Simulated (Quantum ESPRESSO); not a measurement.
Fields calculation of Cs

Cs (P-1, 1 atom in the cell), computed with Kohn-Sham DFT of a periodic cell, vdW-DF3-opt2, PseudoDojo 0.4 SR PBE stringent, no spin polarisation (Quantum ESPRESSO 7.5).

The structure derives from a Materials Project entry.

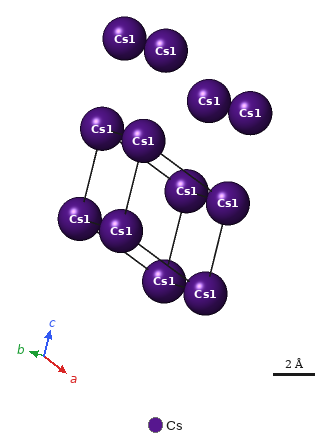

**Figure 1.** The structure as given in the input (spheres-only view of the cell of the calculation, repeated 1 × 1 × 2, seen slightly off an axis; atoms are numbered from 1 in the order of the input). An atom can appear more than once, as a periodic image.

Results in brief:

```tsv
quantity	value
outcome	converged
space group (tolerance 0.01 Å)	P-1 (2)
electrons treated	9
free energy	−636.1471 eV
Fermi energy	1.848 eV
gap on the k-point mesh	none (metallic)
pressure	−0.28 GPa
largest force (length of the vector)	under 0.001 eV/Å
hardware	1 thread of Intel Xeon (Sapphire Rapids), 16 GiB of memory available, shared host
wall time	8 min
peak memory	0.25 GiB
```

Remarks:

Further notes kept with the run: potentials made for another functional. Points of doubt noted for this run: potentials made for another functional.

The input:
```
&CONTROL
  calculation = 'scf'
  prefix = 'pwscf'
  outdir = './tmp'
  pseudo_dir = './pseudo'
  tprnfor = .true.
  tstress = .true.
  disk_io = 'low'
/
&SYSTEM
  ibrav = 0
  nat = 1
  ntyp = 1
  ecutwfc = 50
  nbnd = 10
  input_dft = 'vdw-df3-opt2'
  occupations = 'smearing'
  smearing = 'gaussian'
  degauss = 0.01469973
/
&ELECTRONS
  conv_thr = 2d-10
  electron_maxstep = 120
  mixing_beta = 0.5
/
ATOMIC_SPECIES
Cs   132.9055 Cs.upf
CELL_PARAMETERS angstrom
  -2.7154454600    2.7470461000    4.1505364000
   2.7063904000   -2.7491856100    4.1458946800
   2.7223470200    2.7560871700   -4.1519724500
ATOMIC_POSITIONS crystal
Cs     0.0000000000    0.0000000000    0.0000000000
K_POINTS automatic
6 6 7 0 0 0
```

File pp_density.in:
```
&INPUTPP
  prefix = 'pwscf'
  outdir = './tmp'
  filplot = 'density.dat'
  plot_num = 0
/
&PLOT
  nfile = 1
  filepp(1) = 'density.dat'
  iflag = 3
  output_format = 6
  fileout = 'density.cube'
/
```

File pp_potential.in:
```
&INPUTPP
  prefix = 'pwscf'
  outdir = './tmp'
  filplot = 'potential.dat'
  plot_num = 11
/
&PLOT
  nfile = 1
  filepp(1) = 'potential.dat'
  iflag = 3
  output_format = 6
  fileout = 'potential.cube'
/
```

File pp_elf.in:
```
&INPUTPP
  prefix = 'pwscf'
  outdir = './tmp'
  filplot = 'elf.dat'
  plot_num = 8
/
&PLOT
  nfile = 1
  filepp(1) = 'elf.dat'
  iflag = 3
  output_format = 6
  fileout = 'elf.cube'
/
```

File pp_potential_ks.in:
```
&INPUTPP
  prefix = 'pwscf'
  outdir = './tmp'
  filplot = 'potential_ks.dat'
  plot_num = 1
/
&PLOT
  nfile = 1
  filepp(1) = 'potential_ks.dat'
  iflag = 3
  output_format = 6
  fileout = 'potential_ks.cube'
/
```

Run as:
```bash
OMP_NUM_THREADS=1 pw.x -in pw.in > pw.out
OMP_NUM_THREADS=1 pp.x -in pp_density.in > pp_density.out
OMP_NUM_THREADS=1 pp.x -in pp_potential.in > pp_potential.out
OMP_NUM_THREADS=1 pp.x -in pp_elf.in > pp_elf.out
OMP_NUM_THREADS=1 pp.x -in pp_potential_ks.in > pp_potential_ks.out
```

Log:
```
This program is part of the open-source Quantum ESPRESSO suite
     for quantum simulation of materials; please cite
         "P. Giannozzi et al., J. Phys.:Condens. Matter 21 395502 (2009);
         "P. Giannozzi et al., J. Phys.:Condens. Matter 29 465901 (2017);
         "P. Giannozzi et al., J. Chem. Phys. 152 154105 (2020);
          URL
     in publications or presentations arising from this work. More details at

     IMPORTANT: XC functional enforced from input :
     Exchange-correlation= VDW-DF3-OPT2
                           (   1   4  46   0   4   0   0)
     Any further DFT definition will be discarded
     Please, verify this is what you really want

     Message from routine setup:
     using ibrav=0 with symmetry is DISCOURAGED, use correct ibrav instead

     G-vector sticks info
     --------------------
     sticks:   dense  smooth     PW     G-vecs:    dense   smooth      PW
     Sum        1821    1821    553                39915    39915    6683

     Using Slab Decomposition

     bravais-lattice index     =            0
     lattice parameter (alat)  =      10.7144  a.u.
     unit-cell volume          =     836.3066 (a.u.)^3
     number of atoms/cell      =            1
     number of atomic types    =            1
     number of electrons       =         9.00
     number of Kohn-Sham states=           10
     kinetic-energy cutoff     =      50.0000  Ry
     charge density cutoff     =     200.0000  Ry
     scf convergence threshold =      2.0E-10
     mixing beta               =       0.5000
     number of iterations used =            8  plain     mixing
     Exchange-correlation= VDW-DF3-OPT2
                           (   1   4  46   0   4   0   0)

     celldm(1)=  10.714407  celldm(2)=   0.000000  celldm(3)=   0.000000
     celldm(4)=   0.000000  celldm(5)=   0.000000  celldm(6)=   0.000000

     crystal axes: (cart. coord. in units of alat)
               a(1) = (  -0.478930   0.484503   0.732040 )
               a(2) = (   0.477333  -0.484881   0.731222 )
               a(3) = (   0.480147   0.486098  -0.732294 )

     reciprocal axes: (cart. coord. in units 2 pi/alat)
               b(1) = ( -0.000545  1.030469  0.683670 )
               b(2) = (  1.045176 -0.001132  0.684545 )
               b(3) = (  1.043102  1.028982  0.001404 )

     PseudoPot. # 1 for Cs read from file:
     Cs.upf
     Pseudo is Norm-conserving + core correction, Zval =  9.0
     Generated using ONCVPSP code by D. R. Hamann
     Using radial grid of 2414 points,  8 beta functions with:
                l(1) =   0
                l(2) =   0
                l(3) =   1
                l(4) =   1
                l(5) =   2
                l(6) =   2
                l(7) =   3
                l(8) =   3

     atomic species   valence    mass     pseudopotential
     Cs                9.00   132.90550     Cs( 1.00)

      2 Sym. Ops., with inversion, found

   Cartesian axes

     site n.     atom                  positions (alat units)
         1        Cs     tau(   1) = (   0.0000000   0.0000000   0.0000000  )

     number of k points=   128  Gaussian smearing, width (Ry)=  0.0147

     Number of k-points >= 100: set verbosity='high' to print them.

     Dense  grid:    39915 G-vectors     FFT dimensions: (  50,  50,  50)

     Initial potential from superposition of free atoms

     starting charge       8.9619, renormalised to       9.0000

     %%%%%%%%%%%%%%%%%%%%%%%%%%%%%%%%%%%%%%%%%%%%%%%%%%%%%%%%%%%%%%%%%%%%%%%%
     %                                                                      %
     % You are using vdW-DF, which was implemented by the Thonhauser group. %
     % Please cite the following two papers that made this development      %
     % possible and the two reviews that describe the various versions:     %
     %                                                                      %
     %   T. Thonhauser et al., PRL 115, 136402 (2015).                      %
     %   T. Thonhauser et al., PRB 76, 125112 (2007).                       %
     %   K. Berland et al., Rep. Prog. Phys. 78, 066501 (2015).             %
     %   D.C. Langreth et al., J. Phys.: Condens. Matter 21, 084203 (2009). %
     %                                                                      %
     % If you are calculating stress with vdW-DF, please also cite:         %
     %                                                                      %
     %   R. Sabatini et al., J. Phys.: Condens. Matter 24, 424209 (2012).   %
     %                                                                      %
     %%%%%%%%%%%%%%%%%%%%%%%%%%%%%%%%%%%%%%%%%%%%%%%%%%%%%%%%%%%%%%%%%%%%%%%%

     %%%%%%%%%%%%%%%%%%%%%%%%%%%%%%%%%%%%%%%%%%%%%%%%%%%%%%%%%%%%%%%%%%%%%%%%
     %                                                                      %
     %  vdW-DF NEWS:                                                        %
     %                                                                      %
     %  * vdW-DF3 is now available. DOI: 10.1021/acs.jctc.0c00471           %
     %    use with input_dft = 'vdW-DF3-opt1' or 'vdW-DF3-opt2'             %
     %                                                                      %
     %  * Unscreened and range-separated hybrid vdW-DF-cx functionals       %
     %    DOI: 10.1063/1.4986522 and 10.1088/1361-648X/ac2ad2               %
     %    use with input_dft = 'vdW-DF-cx0'    and 'vdW-DF-ahcx'            %
     %  * Unscreened and range-separated hybrid vdW-DF2-b86r functionals    %
     %    DOI: 10.1063/1.4986522 and DOI: 10.1103/PhysRevX.12.041003        %
     %    use with input_dft = 'vdW-DF2-br0' and 'vdW-DF2-ahbr'             %
     %                                                                      %
     %%%%%%%%%%%%%%%%%%%%%%%%%%%%%%%%%%%%%%%%%%%%%%%%%%%%%%%%%%%%%%%%%%%%%%%%

     Starting wfcs are    5 randomized atomic wfcs +    5 random wfcs

     Self-consistent Calculation

     iteration #  1     ecut=    50.00 Ry     beta= 0.50
     Davidson diagonalization with overlap
     ethr =  1.00E-02,  avg # of iterations =  8.4

     Threshold (ethr) on eigenvalues was too large:
     Diagonalizing with lowered threshold

     Davidson diagonalization with overlap
     c_bands:  1 eigenvalues not converged
     ethr =  2.34E-05,  avg # of iterations = 10.2

     total energy              =     -46.75566767 Ry
     estimated scf accuracy    <       0.00215695 Ry

     iteration #  2     ecut=    50.00 Ry     beta= 0.50
     Davidson diagonalization with overlap
     ethr =  2.40E-05,  avg # of iterations =  2.0

     total energy              =     -46.75590141 Ry
     estimated scf accuracy    <       0.00014200 Ry

     iteration #  3     ecut=    50.00 Ry     beta= 0.50
     Davidson diagonalization with overlap
     c_bands:  1 eigenvalues not converged
     c_bands:  1 eigenvalues not converged
     c_bands:  1 eigenvalues not converged
     c_bands:  1 eigenvalues not converged
     ethr =  1.58E-06,  avg # of iterations =  6.7

     total energy              =     -46.75594210 Ry
     estimated scf accuracy    <       0.00001152 Ry

     iteration #  4     ecut=    50.00 Ry     beta= 0.50
     Davidson diagonalization with overlap
     ethr =  1.28E-07,  avg # of iterations =  3.6

     total energy              =     -46.75594872 Ry
     estimated scf accuracy    <       0.00000057 Ry

     iteration #  5     ecut=    50.00 Ry     beta= 0.50
     Davidson diagonalization with overlap
     ethr =  6.38E-09,  avg # of iterations =  3.7

     total energy              =     -46.75594949 Ry
     estimated scf accuracy    <       0.00000013 Ry

     iteration #  6     ecut=    50.00 Ry     beta= 0.50
     Davidson diagonalization with overlap
     ethr =  1.50E-09,  avg # of iterations =  3.5

     total energy              =     -46.75594967 Ry
     estimated scf accuracy    <          3.8E-09 Ry

     iteration #  7     ecut=    50.00 Ry     beta= 0.50
     Davidson diagonalization with overlap
     ethr =  4.20E-11,  avg # of iterations =  4.2

     total energy              =     -46.75594968 Ry
     estimated scf accuracy    <          1.5E-09 Ry

     iteration #  8     ecut=    50.00 Ry     beta= 0.50
     Davidson diagonalization with overlap
     ethr =  1.65E-11,  avg # of iterations =  2.9

     End of self-consistent calculation

     Number of k-points >= 100: set verbosity='high' to print the bands.

     the Fermi energy is     1.8479 ev

!    total energy              =     -46.75594968 Ry
     estimated scf accuracy    <          1.0E-11 Ry
     smearing contrib. (-TS)   =      -0.00208950 Ry
     internal energy E=F+TS    =     -46.75386019 Ry

     The total energy is F=E-TS. E is the sum of the following terms:
     one-electron contribution =     -18.66320838 Ry
     hartree contribution      =      10.38331179 Ry
     xc contribution           =     -13.64585814 Ry
     ewald contribution        =     -24.82810546 Ry

     convergence has been achieved in   8 iterations

     Forces acting on atoms (cartesian axes, Ry/au):

     atom    1 type  1   force =     0.00000000    0.00000000    0.00000000

     Total force =     0.000000     Total SCF correction =     0.000000

     Computing stress (Cartesian axis) and pressure

          total   stress  (Ry/bohr**3)                   (kbar)     P=       -2.83
  -0.00001681  -0.00000032   0.00000086           -2.47       -0.05        0.13
  -0.00000032  -0.00001872   0.00000091           -0.05       -2.75        0.13
   0.00000086   0.00000091  -0.00002228            0.13        0.13       -3.28

=------------------------------------------------------------------------------=
   JOB DONE.
=------------------------------------------------------------------------------=
```

File pp_potential.out:
```
This program is part of the open-source Quantum ESPRESSO suite
     for quantum simulation of materials; please cite
         "P. Giannozzi et al., J. Phys.:Condens. Matter 21 395502 (2009);
         "P. Giannozzi et al., J. Phys.:Condens. Matter 29 465901 (2017);
         "P. Giannozzi et al., J. Chem. Phys. 152 154105 (2020);
          URL
     in publications or presentations arising from this work. More details at

     ./tmp/pwscf.save/

     IMPORTANT: XC functional enforced from input :
     Exchange-correlation= VDW-DF3-OPT2
                           (   1   4  46   0   4   0   0)
     Any further DFT definition will be discarded
     Please, verify this is what you really want

     G-vector sticks info
     --------------------
     sticks:   dense  smooth     PW     G-vecs:    dense   smooth      PW
     Sum        1821    1821    553                39915    39915    6683

     Using Slab Decomposition

     %%%%%%%%%%%%%%%%%%%%%%%%%%%%%%%%%%%%%%%%%%%%%%%%%%%%%%%%%%%%%%%%%%%%%%%%
     %                                                                      %
     % You are using vdW-DF, which was implemented by the Thonhauser group. %
     % Please cite the following two papers that made this development      %
     % possible and the two reviews that describe the various versions:     %
     %                                                                      %
     %   T. Thonhauser et al., PRL 115, 136402 (2015).                      %
     %   T. Thonhauser et al., PRB 76, 125112 (2007).                       %
     %   K. Berland et al., Rep. Prog. Phys. 78, 066501 (2015).             %
     %   D.C. Langreth et al., J. Phys.: Condens. Matter 21, 084203 (2009). %
     %                                                                      %
     % If you are calculating stress with vdW-DF, please also cite:         %
     %                                                                      %
     %   R. Sabatini et al., J. Phys.: Condens. Matter 24, 424209 (2012).   %
     %                                                                      %
     %%%%%%%%%%%%%%%%%%%%%%%%%%%%%%%%%%%%%%%%%%%%%%%%%%%%%%%%%%%%%%%%%%%%%%%%

     %%%%%%%%%%%%%%%%%%%%%%%%%%%%%%%%%%%%%%%%%%%%%%%%%%%%%%%%%%%%%%%%%%%%%%%%
     %                                                                      %
     %  vdW-DF NEWS:                                                        %
     %                                                                      %
     %  * vdW-DF3 is now available. DOI: 10.1021/acs.jctc.0c00471           %
     %    use with input_dft = 'vdW-DF3-opt1' or 'vdW-DF3-opt2'             %
     %                                                                      %
     %  * Unscreened and range-separated hybrid vdW-DF-cx functionals       %
     %    DOI: 10.1063/1.4986522 and 10.1088/1361-648X/ac2ad2               %
     %    use with input_dft = 'vdW-DF-cx0'    and 'vdW-DF-ahcx'            %
     %  * Unscreened and range-separated hybrid vdW-DF2-b86r functionals    %
     %    DOI: 10.1063/1.4986522 and DOI: 10.1103/PhysRevX.12.041003        %
     %    use with input_dft = 'vdW-DF2-br0' and 'vdW-DF2-ahbr'             %
     %                                                                      %
     %%%%%%%%%%%%%%%%%%%%%%%%%%%%%%%%%%%%%%%%%%%%%%%%%%%%%%%%%%%%%%%%%%%%%%%%

     Calling punch_plot, plot_num =  11
     Writing data to file  potential.dat
     Reading data from file  potential.dat

     Writing data to be plotted to file potential.cube
     Plot Type: 3D                     Output format: Gaussian cube

=------------------------------------------------------------------------------=
   JOB DONE.
=------------------------------------------------------------------------------=
```

File pp_elf.out:
```
This program is part of the open-source Quantum ESPRESSO suite
     for quantum simulation of materials; please cite
         "P. Giannozzi et al., J. Phys.:Condens. Matter 21 395502 (2009);
         "P. Giannozzi et al., J. Phys.:Condens. Matter 29 465901 (2017);
         "P. Giannozzi et al., J. Chem. Phys. 152 154105 (2020);
          URL
     in publications or presentations arising from this work. More details at

     ./tmp/pwscf.save/

     IMPORTANT: XC functional enforced from input :
     Exchange-correlation= VDW-DF3-OPT2
                           (   1   4  46   0   4   0   0)
     Any further DFT definition will be discarded
     Please, verify this is what you really want

     G-vector sticks info
     --------------------
     sticks:   dense  smooth     PW     G-vecs:    dense   smooth      PW
     Sum        1821    1821    553                39915    39915    6683

     Using Slab Decomposition

     %%%%%%%%%%%%%%%%%%%%%%%%%%%%%%%%%%%%%%%%%%%%%%%%%%%%%%%%%%%%%%%%%%%%%%%%
     %                                                                      %
     % You are using vdW-DF, which was implemented by the Thonhauser group. %
     % Please cite the following two papers that made this development      %
     % possible and the two reviews that describe the various versions:     %
     %                                                                      %
     %   T. Thonhauser et al., PRL 115, 136402 (2015).                      %
     %   T. Thonhauser et al., PRB 76, 125112 (2007).                       %
     %   K. Berland et al., Rep. Prog. Phys. 78, 066501 (2015).             %
     %   D.C. Langreth et al., J. Phys.: Condens. Matter 21, 084203 (2009). %
     %                                                                      %
     % If you are calculating stress with vdW-DF, please also cite:         %
     %                                                                      %
     %   R. Sabatini et al., J. Phys.: Condens. Matter 24, 424209 (2012).   %
     %                                                                      %
     %%%%%%%%%%%%%%%%%%%%%%%%%%%%%%%%%%%%%%%%%%%%%%%%%%%%%%%%%%%%%%%%%%%%%%%%

     %%%%%%%%%%%%%%%%%%%%%%%%%%%%%%%%%%%%%%%%%%%%%%%%%%%%%%%%%%%%%%%%%%%%%%%%
     %                                                                      %
     %  vdW-DF NEWS:                                                        %
     %                                                                      %
     %  * vdW-DF3 is now available. DOI: 10.1021/acs.jctc.0c00471           %
     %    use with input_dft = 'vdW-DF3-opt1' or 'vdW-DF3-opt2'             %
     %                                                                      %
     %  * Unscreened and range-separated hybrid vdW-DF-cx functionals       %
     %    DOI: 10.1063/1.4986522 and 10.1088/1361-648X/ac2ad2               %
     %    use with input_dft = 'vdW-DF-cx0'    and 'vdW-DF-ahcx'            %
     %  * Unscreened and range-separated hybrid vdW-DF2-b86r functionals    %
     %    DOI: 10.1063/1.4986522 and DOI: 10.1103/PhysRevX.12.041003        %
     %    use with input_dft = 'vdW-DF2-br0' and 'vdW-DF2-ahbr'             %
     %                                                                      %
     %%%%%%%%%%%%%%%%%%%%%%%%%%%%%%%%%%%%%%%%%%%%%%%%%%%%%%%%%%%%%%%%%%%%%%%%

     Calling punch_plot, plot_num =   8
     Message from routine do_elf_kin:
     elf/kin + US not fully implemented
     Writing data to file  elf.dat
     Reading data from file  elf.dat

     Writing data to be plotted to file elf.cube
     Plot Type: 3D                     Output format: Gaussian cube

=------------------------------------------------------------------------------=
   JOB DONE.
=------------------------------------------------------------------------------=
```

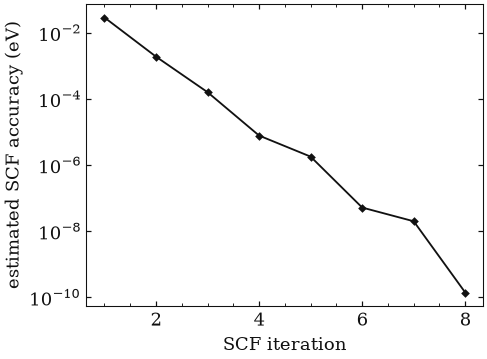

**Figure 2.** Convergence of the self-consistent field: estimated SCF accuracy against the iteration. The field takes 8 iterations in all.
